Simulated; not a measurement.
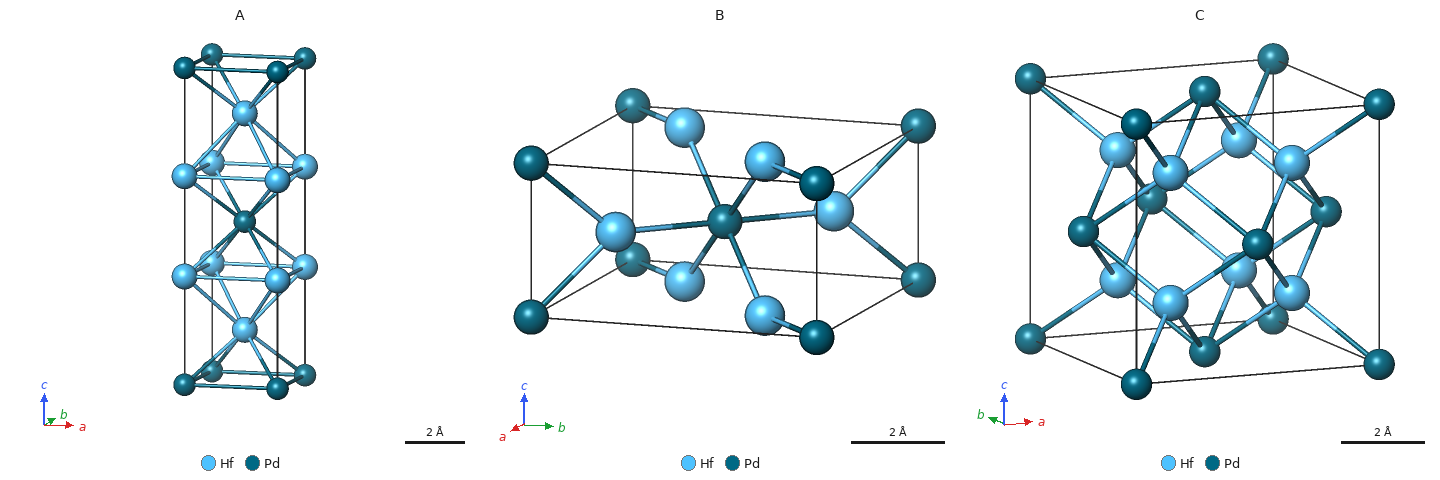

Three structures of Hf₂Pd, each relaxed to rest (conventional cells in solid outline, small ones repeated, each panel with its own scale). Method: DFT PBE, scalar-relativistic, plane waves, PAW, without spin polarisation.

### What are the structures shown?

A: 6 atoms a cell on a body-centred tetragonal lattice, I4/mmm; B: 6 atoms a cell on a primitive tetragonal lattice, P4_2/mnm; C: antifluorite, Fm-3m.

### Rank them by energy, lowest first.

A, then C (+440 meV/atom) and B (+789 meV/atom), energies at zero smearing.

### Collect the results in a table.

| panel | structure | E − E(lowest) (meV/atom) | volume (Å³/atom) | gap (eV) |
| --- | --- | --- | --- | --- |
| A | I4/mmm | 0 | 19.6 | metal |
| C | Fm-3m | 440 | 22.4 | metal |
| B | P4_2/mnm | 789 | 24.4 | metal |

Some of these may be structure types tried for this composition rather than known phases, and the most stable form need not be among them. Gaps are taken on the k-mesh, the band path or extra points of each run.

Run times: 3 timed runs behind this (PBE cell relaxation; inputs of 3 to 6 atoms) took 66 s to 5.3 min of wall time each, on one thread of Intel Xeon 6975P-C (Granite Rapids) or Intel Xeon Platinum 8175M (Skylake/Cascade Lake), where recorded. Some hosts were shared with other jobs. The program was a development build.
